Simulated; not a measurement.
# Be8SiO8: nudged elastic band (part 1 of 3)

- system: Be8SiO8 (defect cell, 17 atoms in the cell)
- method: DFT LDA, scalar-relativistic, plane waves, PAW, PAW set soft_1, no spin polarisation

The structure derives from a Materials Project entry. The run did not end well. It belongs to a series of runs on one base structure; here: band between the two ends.

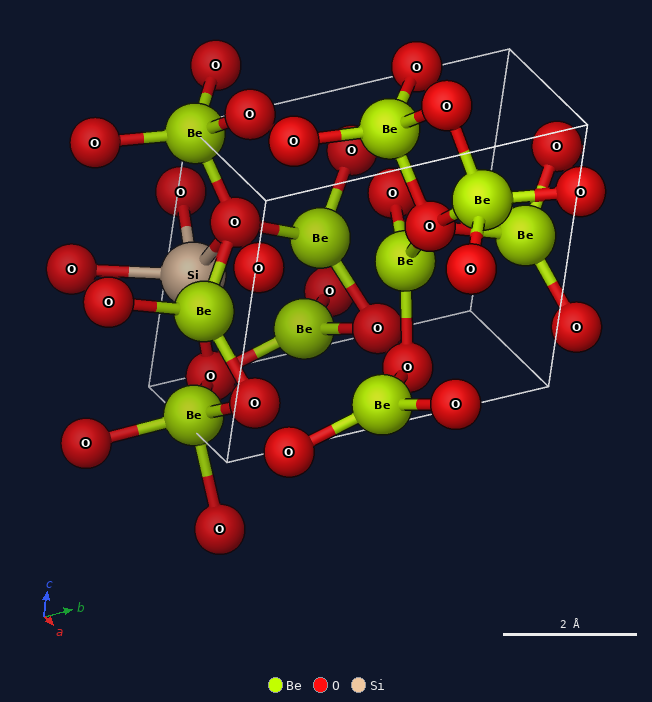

Figure 1. The structure as given in the input (ball-and-stick view of the cell of the calculation, seen slightly off an axis; bonded neighbours outside the cell are drawn too). An atom can appear more than once, as a periodic image.

The input:
```yaml
crystal:
  lattice:
    - [0.0, 3.797512, 3.797512]
    - [3.797512, 0.0, 3.797512]
    - [3.797512, 3.797512, 0.0]
  atoms:
    - { symbol: Be, position: [0.03561124, 0.01721547, -0.02685598] }
    - { symbol: O, position: [0.17015472, 0.14664582, 0.04692161] }
    - { symbol: Be, position: [-0.20408616, -0.24393715, 0.72465] }
    - { symbol: O, position: [0.1779238, 0.14892654, 0.6361522] }
    - { symbol: Be, position: [0.00784386, 0.47064906, 0.08683088] }
    - { symbol: O, position: [0.16708734, 0.66147788, 0.07912404] }
    - { symbol: Be, position: [0.01733428, 0.47602593, 0.43502847] }
    - { symbol: O, position: [0.1395886, 0.6542021, 0.59017115] }
    - { symbol: Be, position: [0.5120788, 0.01091921, 0.03547459] }
    - { symbol: O, position: [0.67709352, 0.1547626, 0.08893997] }
    - { symbol: Be, position: [0.50294887, -0.00357503, 0.43432144] }
    - { symbol: O, position: [0.69067284, 0.09851807, 0.62689621] }
    - { symbol: Be, position: [0.51706994, 0.5029634, -0.01089949] }
    - { symbol: O, position: [0.6617804, 0.63443484, 0.08164512] }
    - { symbol: Be, position: [0.48823471, 0.62554756, 0.44003294] }
    - { symbol: O, position: [0.66245025, 0.63887689, 0.61949223] }
    - { symbol: Si, position: [0.0787334, 0.0670156, 0.43035951] }
basis:
  ecutwfc: 420.0
kpoints:
  mp_grid: { grid: [3, 3, 3] }
hamiltonian:
  xc: lda
  pseudopotentials: { kind: paw, paw: { folder: soft_1 } }
scf:
  occupations: { method: fermi_dirac, width: 0.05 }
  lower_state_search: "off"
neb:
  images: 7
  f_tol: 0.03
  initial_path: idpp
  max_iterations: 15
  optimiser: fire
  final_atoms:
    - { symbol: Be, position: [0.02080754, -0.00668385, -0.02912805] }
    - { symbol: O, position: [0.19081785, 0.09980203, 0.05431897] }
    - { symbol: Be, position: [0.05465859, -0.02267688, 0.43119843] }
    - { symbol: O, position: [0.1624635, 0.07016414, 0.60500187] }
    - { symbol: Be, position: [0.05784261, 0.44399739, 0.0042601] }
    - { symbol: O, position: [-0.04529301, 0.77626471, 0.3155607] }
    - { symbol: Be, position: [-0.17825328, 0.6929506, 0.68660673] }
    - { symbol: O, position: [0.16376982, 0.60292071, 0.65731527] }
    - { symbol: Be, position: [0.53953104, -0.01016268, -0.05032592] }
    - { symbol: O, position: [0.65829464, 0.10354041, 0.06094256] }
    - { symbol: Be, position: [0.562761, -0.05230357, 0.43600787] }
    - { symbol: O, position: [0.67240575, 0.08738824, 0.59101475] }
    - { symbol: Be, position: [0.5366608, 0.44236241, 0.01332547] }
    - { symbol: O, position: [0.6883446, 0.60883729, 0.07265712] }
    - { symbol: Be, position: [0.49263771, 0.44570848, 0.44240915] }
    - { symbol: O, position: [0.59430775, 0.60175795, 0.67522402] }
    - { symbol: Si, position: [0.14301908, 0.42411973, 0.34020087] }
  order_check: false
```

Command:
```bash
dft run input.yaml --threads 1 --pin off --max-ram 3072MiB --backend cpu --events-out ev --progress --plain --runs-dir out
```

What the program printed:
```
Warning: neb: disabling space-group detection — the band's intermediate images generally break the endpoint symmetry, so no spatial operation reduces the k-mesh or symmetrises the density, except that a semilocal band can use its path's symmetry ahead of convergence; time reversal is kept, so that k and −k are solved as one point where they differ and the mesh holds both, and exact exchange and, on two spinor components, a DFT+U term hold to it where the run has them: on two components no moment then forms, and a state that bears one, which a typed moment (crystal.atoms[].spin; refused beside efield: under a hybrid functional) reaches, can lie lower, under hf by electronvolts; crystal.symmetry.detect: false (a key that needs symmetry detection or time reversal refuses this as the deck is read) with time_reversal: false beside it drops time reversal too
Warning: [file] the record states the generating functional pbe (its physics header spells it `PBE`), which answers neither for hamiltonian.xc's functional nor for the lda family's — results may be inconsistent (PPs are generated against a specific XC)
Warning: [file] the record states the generating functional pbe (its physics header spells it `PBE`), which answers neither for hamiltonian.xc's functional nor for the lda family's — results may be inconsistent (PPs are generated against a specific XC)
Warning: [file] the record states the generating functional pbe (its physics header spells it `PBE`), which answers neither for hamiltonian.xc's functional nor for the lda family's — results may be inconsistent (PPs are generated against a specific XC)
Engine: dft, aarch64-unknown-linux-gnu
Pseudopotentials: kind: paw
Pseudopotential: Be, paw, valence charge 2, recommended cutoff 420 eV (normal), [file]
Pseudopotential: O, paw, valence charge 6, recommended cutoff 420 eV (normal), [file]
Pseudopotential: Si, paw, valence charge 4, recommended cutoff 420 eV (normal), [file]
Functional definition: SPW92
  exchange = slater_x
  correlation = pw_c
NEB image 0
Crystal: 17 atoms, lattice volume = 109.529 Å³
Basis set: ecut = 420 eV, 2109 PW (Γ)
Bands: 51, of which v1, the nominal top of the filled ones, is band 34 counted from 1 (33 counted from 0)
Symmetry: 1 space group operations
k-points: 14 of 27 (time reversal used)
Non-local potential: Be, projectors of the file, l = 0: 2, l = 1: 2, l = 2: 1
Non-local potential: O, projectors of the file, l = 0: 2, l = 1: 2, l = 2: 1
Non-local potential: Si, projectors of the file, l = 0: 2, l = 1: 2, l = 2: 1
PAW form: soft (Blöchl's): semilocal exchange-correlation on the pseudo side does not see the compensation charge
PAW frozen core: Be, regenerated for the run's functional, and the local potential with it (the file was generated under x = pbe(κ = 0.804, μ = 0.2195149727645171), c = pbe(β = 0.06672455060314922))
PAW frozen core: O, regenerated for the run's functional, and the local potential with it (the file was generated under x = pbe(κ = 0.804, μ = 0.2195149727645171), c = pbe(β = 0.06672455060314922))
PAW frozen core: Si, regenerated for the run's functional, and the local potential with it (the file was generated under x = pbe(κ = 0.804, μ = 0.2195149727645171), c = pbe(β = 0.06672455060314922))
PAW one-centre angular grid: Be, 110 points (default); XC on 64 Gauss nodes
PAW one-centre angular grid: O, 110 points (default); XC on 64 Gauss nodes
PAW one-centre angular grid: Si, 110 points (default); XC on 64 Gauss nodes
Initial density: superposition of atomic densities (chi_scale 0.1, normalization cell, long waves kept (reshape's long-wave potential 0.09 eV rms))
Initial wavefunctions: pseudopotential atomic-orbital guess
Functional: x = slater, c = lda
SCF iter   1: F=—  HF=-5775.945699 eV  |F-HF|=—  |Δ(HF+E_count)|=         —  Δρ=1.20e-1  dr2=1.68e1  ethr=3.10e-3  ⟨swp⟩=8.9  Hψ=4100  notcnv=0  defer=84
preconditioner: auto → Resta (q_TF=auto, 2.520 Å⁻¹)  ε∞=3.4  [insulator: Δε(μ)=3.868 eV  Ē_g=18.756 eV  σ=0.050 eV  W_gap=1.00  n_scr=26 (ndim 8)  ℏωp=29.3 eV  f_vac=0.000  D(μ)=0.00/eV (n_scr^D=0)  ε∞_Penn≈3.4]
SCF iter   2: F=—  HF=-5771.208156 eV  |F-HF|=—  |Δ(HF+E_count)|=    4.74e0  Δρ=4.93e-2  dr2=3.47e0  ethr=3.10e-3  ⟨swp⟩=3.0  Hψ=1483  notcnv=0  defer=147
SCF iter   3: F=—  HF=-5769.993555 eV  |F-HF|=—  |Δ(HF+E_count)|=    1.21e0  Δρ=1.85e-2  dr2=4.96e-1  ethr=3.10e-3  ⟨swp⟩=2.9  Hψ=969  notcnv=0  defer=147
SCF iter   4: F=—  HF=-5769.810992 eV  |F-HF|=—  |Δ(HF+E_count)|=   1.83e-1  Δρ=3.40e-3  dr2=1.24e-2  ethr=7.30e-4  ⟨swp⟩=3.4  Hψ=1362  notcnv=0  defer=143
SCF iter   5: F=—  HF=-5769.809725 eV  |F-HF|=—  |Δ(HF+E_count)|=   1.27e-3  Δρ=1.69e-3  dr2=2.32e-3  ethr=1.82e-5  ⟨swp⟩=2.0  Hψ=1008  notcnv=0  defer=143
SCF iter   6: F=—  HF=-5769.809186 eV  |F-HF|=—  |Δ(HF+E_count)|=   5.38e-4  Δρ=4.37e-4  dr2=1.75e-4  ethr=3.41e-6  ⟨swp⟩=2.0  Hψ=1043  notcnv=0  defer=143
SCF iter   7: F=—  HF=-5769.809155 eV  |F-HF|=—  |Δ(HF+E_count)|=   3.15e-5  Δρ=8.43e-5  dr2=7.25e-6  ethr=2.58e-7  ⟨swp⟩=2.0  Hψ=901  notcnv=0  defer=143
SCF iter   8: F=—  HF=-5769.809153 eV  |F-HF|=—  |Δ(HF+E_count)|=   2.18e-6  Δρ=4.06e-5  dr2=1.26e-6  ethr=1.07e-8  ⟨swp⟩=2.6  Hψ=1124  notcnv=0  defer=143
SCF iter   9: F=-5769.809152 eV  HF=-5769.809152 eV  |F-HF|=3.40e-8  |Δ(HF+E_count)|=   2.79e-7  Δρ=9.74e-6  dr2=7.15e-8  ethr=1.47e-10  ⟨swp⟩=3.3  Hψ=2699  notcnv=0
SCF 1 converged in 9 iterations: F = -5769.809152 eV  dr2 = 7.15e-8
  greatest PAW one-centre occupation: 0.866 electrons in one spin orbital (limit 2), on the O atom at site 3 (counted from 0), in its partial waves of l = 0
NSCF: frozen V_eff on 14 k-points
NEB image 8
SCF iter   1: F=—  HF=-5774.034652 eV  |F-HF|=—  |Δ(HF+E_count)|=         —  Δρ=1.22e-1  dr2=1.60e1  ethr=3.10e-3  ⟨swp⟩=7.0  Hψ=3592  notcnv=0  defer=100
preconditioner: auto → Resta (q_TF=auto, 2.520 Å⁻¹)  ε∞=3.5  [insulator: Δε(μ)=2.763 eV  Ē_g=18.435 eV  σ=0.050 eV  W_gap=1.00  n_scr=26 (ndim 8)  ℏωp=29.3 eV  f_vac=0.000  D(μ)=0.00/eV (n_scr^D=0)  ε∞_Penn≈3.5]
SCF iter   2: F=—  HF=-5769.601649 eV  |F-HF|=—  |Δ(HF+E_count)|=    4.43e0  Δρ=4.66e-2  dr2=2.66e0  ethr=3.10e-3  ⟨swp⟩=3.0  Hψ=1450  notcnv=0  defer=156
SCF iter   3: F=—  HF=-5768.777019 eV  |F-HF|=—  |Δ(HF+E_count)|=   8.25e-1  Δρ=1.80e-2  dr2=4.14e-1  ethr=3.10e-3  ⟨swp⟩=3.1  Hψ=1006  notcnv=0  defer=152
SCF iter   4: F=—  HF=-5768.645214 eV  |F-HF|=—  |Δ(HF+E_count)|=   1.32e-1  Δρ=3.94e-3  dr2=1.45e-2  ethr=6.09e-4  ⟨swp⟩=3.4  Hψ=1284  notcnv=0  defer=155
SCF iter   5: F=—  HF=-5768.644067 eV  |F-HF|=—  |Δ(HF+E_count)|=   1.15e-3  Δρ=2.63e-3  dr2=5.30e-3  ethr=2.13e-5  ⟨swp⟩=2.0  Hψ=1058  notcnv=0  defer=155
SCF iter   6: F=—  HF=-5768.642885 eV  |F-HF|=—  |Δ(HF+E_count)|=   1.18e-3  Δρ=3.86e-4  dr2=1.26e-4  ethr=7.79e-6  ⟨swp⟩=2.0  Hψ=940  notcnv=0  defer=155
SCF iter   7: F=—  HF=-5768.642883 eV  |F-HF|=—  |Δ(HF+E_count)|=   2.01e-6  Δρ=1.50e-4  dr2=1.75e-5  ethr=1.86e-7  ⟨swp⟩=2.0  Hψ=896  notcnv=0  defer=155
SCF iter   8: F=—  HF=-5768.642881 eV  |F-HF|=—  |Δ(HF+E_count)|=   1.76e-6  Δρ=3.93e-5  dr2=1.33e-6  ethr=2.57e-8  ⟨swp⟩=2.1  Hψ=1014  notcnv=0  defer=155
SCF iter   9: F=-5768.642881 eV  HF=-5768.642881 eV  |F-HF|=1.22e-8  |Δ(HF+E_count)|=   2.36e-7  Δρ=8.92e-6  dr2=6.76e-8  ethr=1.47e-10  ⟨swp⟩=3.0  Hψ=2540  notcnv=0
SCF 2 converged in 9 iterations: F = -5768.642881 eV  dr2 = 6.76e-8
  greatest PAW one-centre occupation: 0.874 electrons in one spin orbital (limit 2), on the O atom at site 5 (counted from 0), in its partial waves of l = 0
NSCF: frozen V_eff on 14 k-points
NEB end point (image 0): max|allowed force component| = 2.785e-2 eV/Å (the criterion of neb.relax_end_points is 1.000e-2)
[...]
NEB end point (image 8): max|allowed force component| = 2.108e-2 eV/Å (the criterion of neb.relax_end_points is 1.000e-2)
NEB image 1
preconditioner: auto → Resta (q_TF=auto, 2.520 Å⁻¹)  ε∞=3.5  [insulator: Δε(μ)=2.576 eV  Ē_g=18.535 eV  σ=0.050 eV  W_gap=1.00  n_scr=26 (ndim 8)  ℏωp=29.3 eV  f_vac=0.000  D(μ)=0.00/eV (n_scr^D=0)  ε∞_Penn≈3.5]
  greatest PAW one-centre occupation: 0.868 electrons in one spin orbital (limit 2), on the O atom at site 3 (counted from 0), in its partial waves of l = 0
NEB image 2
preconditioner: auto → Resta (q_TF=auto, 2.520 Å⁻¹)  ε∞=3.6  [insulator: Δε(μ)=0.997 eV  Ē_g=18.140 eV  σ=0.050 eV  W_gap=1.00  n_scr=26 (ndim 8)  ℏωp=29.3 eV  f_vac=0.000  D(μ)=0.00/eV (n_scr^D=0)  ε∞_Penn≈3.6]
  greatest PAW one-centre occupation: 0.872 electrons in one spin orbital (limit 2), on the O atom at site 3 (counted from 0), in its partial waves of l = 0
NEB image 3
preconditioner: auto → Resta (q_TF=auto, 2.520 Å⁻¹)  ε∞=3.7  [insulator: Δε(μ)=0.151 eV  Ē_g=17.777 eV  σ=0.050 eV  W_gap=0.58  n_scr=26 (ndim 8)  ℏωp=29.3 eV  f_vac=0.000  D(μ)=1.98/eV (n_scr^D=14)  ε∞_Penn≈3.7]
preconditioner: auto → Kerker (q_TF=auto, 2.520 Å⁻¹)  [metal: Δε(μ)=0.007 eV  Ē_g=17.306 eV  σ=0.050 eV  W_gap=0.04  n_scr=26 (ndim 8)  ℏωp=29.3 eV  f_vac=0.000  D(μ)=5.27/eV (n_scr^D=58)]
  greatest PAW one-centre occupation: 0.876 electrons in one spin orbital (limit 2), on the O atom at site 3 (counted from 0), in its partial waves of l = 0
NEB image 4
preconditioner: auto → Resta (q_TF=auto, 2.520 Å⁻¹)  ε∞=3.7  [insulator: Δε(μ)=0.179 eV  Ē_g=17.646 eV  σ=0.050 eV  W_gap=0.64  n_scr=26 (ndim 8)  ℏωp=29.3 eV  f_vac=0.000  D(μ)=1.52/eV (n_scr^D=8)  ε∞_Penn≈3.7]
  greatest PAW one-centre occupation: 0.877 electrons in one spin orbital (limit 2), on the O atom at site 3 (counted from 0), in its partial waves of l = 0
NEB image 5
preconditioner: auto → Resta (q_TF=auto, 2.520 Å⁻¹)  ε∞=3.7  [insulator: Δε(μ)=0.182 eV  Ē_g=17.746 eV  σ=0.050 eV  W_gap=0.67  n_scr=26 (ndim 8)  ℏωp=29.3 eV  f_vac=0.000  D(μ)=0.68/eV (n_scr^D=0)  ε∞_Penn≈3.7]
  greatest PAW one-centre occupation: 0.874 electrons in one spin orbital (limit 2), on the O atom at site 3 (counted from 0), in its partial waves of l = 0
NEB image 6
Initial density: superposition of atomic densities (chi_scale 0.1, normalization cell, long waves kept (reshape's long-wave potential 0.08 eV rms))
preconditioner: auto → Resta (q_TF=auto, 2.520 Å⁻¹)  ε∞=3.6  [insulator: Δε(μ)=0.571 eV  Ē_g=17.974 eV  σ=0.050 eV  W_gap=0.99  n_scr=26 (ndim 8)  ℏωp=29.3 eV  f_vac=0.000  D(μ)=0.03/eV (n_scr^D=0)  ε∞_Penn≈3.6]
preconditioner: auto → Kerker (q_TF=auto, 2.520 Å⁻¹)  [metal: Δε(μ)=0.062 eV  Ē_g=17.321 eV  σ=0.050 eV  W_gap=0.30  n_scr=26 (ndim 8)  ℏωp=29.3 eV  f_vac=0.000  D(μ)=2.58/eV (n_scr^D=14)]
  greatest PAW one-centre occupation: 0.871 electrons in one spin orbital (limit 2), on the O atom at site 5 (counted from 0), in its partial waves of l = 0
```

Cost: the LDA path search behind this (17 atoms in its input) lasted 16 min of wall time on one thread of Arm Neoverse V1, with a peak memory of 0.57 GiB. The host was shared, and the program was a development build.
